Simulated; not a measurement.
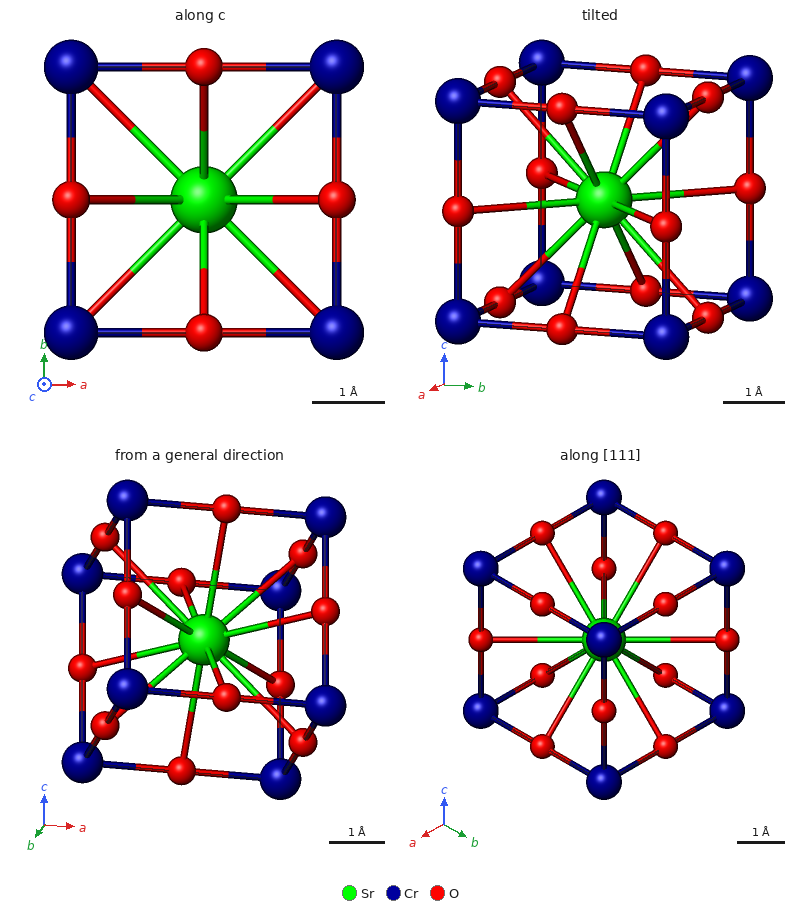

Crystal structure, ball-and-stick style, seen along the c axis, slightly off an axis, from a general direction and along [111]. The wireframe shows the conventional unit cell.

The cell measures a = 3.71 Å, b = 3.71 Å, c = 3.71 Å, α = 90.00°, β = 90.00°, γ = 90.00°.

Bond cut-offs: Cr–O up to 2.34 Å, O–Sr up to 3.31 Å (cut-off distances).

> Formula?

SrCrO3. The cell holds 1 Sr, 1 Cr, 3 O, counting shared atoms by their share.

> Identify the space group.

Pm-3m (No. 221), with Sr on 1b, Cr on 1a and O on 3d.

> What is the name of this structure type?

Cubic perovskite.

The structure was taken from a structure listed in the Materials Project. The cell was then strained or its atoms displaced on purpose. It was set up as input for a calculation with the program.

Run time: the PBE+U single point behind this (5 atoms in its input) was stopped at its time limit after 2.9 min of wall time on 2 threads of Arm Neoverse V2, with a peak memory of 1.9 GiB. The host was shared with other jobs. The program was a development build.
